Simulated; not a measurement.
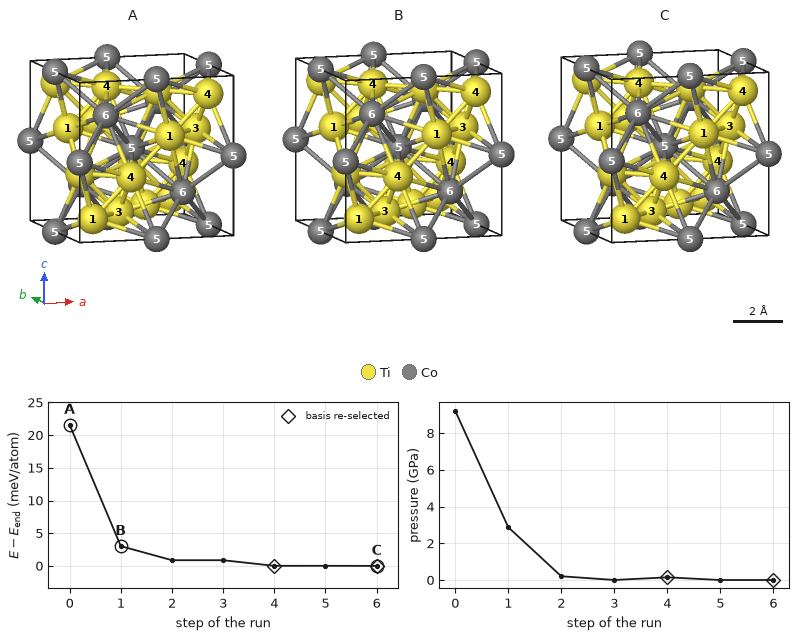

Frames of a relaxation of a crystal of Ti2Co (set up in Fd-3m), marked on the history of the run. Style: ball-and-stick. Shown: the conventional cell (4 times the calculation's cell), slightly off an axis. Lengths and directions refer to the drawn axes.

Case: relaxed functional: LDA.

Level of theory: DFT LDA, scalar-relativistic, plane waves, PAW.

Input file:
```yaml
crystal:
  lattice:
    - [0.0, 3.365, 3.365]
    - [3.365, 0.0, 3.365]
    - [3.365, 3.365, 0.0]
  atoms:
    - { symbol: Ti, position: [0.125, 0.125, 0.125], spin: 0.19 }
    - { symbol: Ti, position: [0.625, 0.125, 0.125], spin: 0.19 }
    - { symbol: Ti, position: [0.125, 0.125, 0.625], spin: 0.19 }
    - { symbol: Ti, position: [0.125, 0.625, 0.125], spin: 0.19 }
    - { symbol: Co, position: [0.5, 0.5, 0.5], spin: 1.58 }
    - { symbol: Co, position: [0.75, 0.75, 0.75], spin: 1.58 }
basis:
  ecutwfc: 420
kpoints:
  mp_grid: { grid: [10, 10, 10] }
hamiltonian:
  xc: lda
scf:
  occupations: { method: gaussian, width: 0.1 }
output:
  forces: true
  stress: true
  eigenvalues: true
  populations: true
magnetization:
  spin_polarized: true
relax:
  adjacent_minimum: "off"
  f_tol: 0.01
  max_steps: 60
  cell: { stress_tol: 0.05 }
```

Command:
```bash
dft run input.yaml --threads 1 --pin off --max-ram 2560MiB --backend cpu --events-out ev --progress --plain --runs-dir out
```

> What happens along the run?

The atoms keep their places relative to the cell (all moves are under 0.005 Å). The volume changes by +6.2 %, with a = b = c 6.730 → 6.866 Å (+2.0 %). Among the contacts that change: Co5–Co6 2.914 → 2.973 Å, Ti1–Co5 2.790 → 2.847 Å, Ti1–Ti2 2.379 → 2.428 Å. The space group stays Fd-3m (No. 227). The energy falls by 21.6 meV per atom in 4 accepted moves (6 points after the start). All forces vanish by symmetry, so only the cell relaxes. Pressure: 9.22 GPa at the start and 0.00 GPa at the end. The SCF was repeated twice at an unchanged geometry on a basis and grid sized afresh for the cell, which shifted the energy by 0.9 meV per atom at most. Energy changes below include the shifts from bases selected anew. From step 0 to 1: volume +4.0 %, energy −18.5 meV per atom. From step 1 to 6: volume +2.1 %, energy −3.0 meV per atom.

| step | E − E(0), meV/atom | pressure, GPa | volume, Å³/atom | note |
| --- | --- | --- | --- | --- |
| 0 | 0.00 | 9.22 | 12.701 |  |
| 1 | -18.55 | 2.88 | 13.210 |  |
| 2 | -20.70 | 0.21 | 13.455 |  |
| 3 | -20.70 | 0.01 | 13.474 |  |
| 4 | -21.56 | 0.15 | 13.474 | same geometry, new basis |
| 5 | -21.56 | 0.00 | 13.489 |  |
| 6 | -21.57 | 0.00 | 13.489 | same geometry, new basis |

Time and hardware: the LDA cell relaxation behind this (6 atoms in its input) needed 3 min of wall time on one thread of virtual AMD Turin (Zen 5), with a peak memory of 0.64 GiB. The host was shared, so the time is rough. The program was a development build.
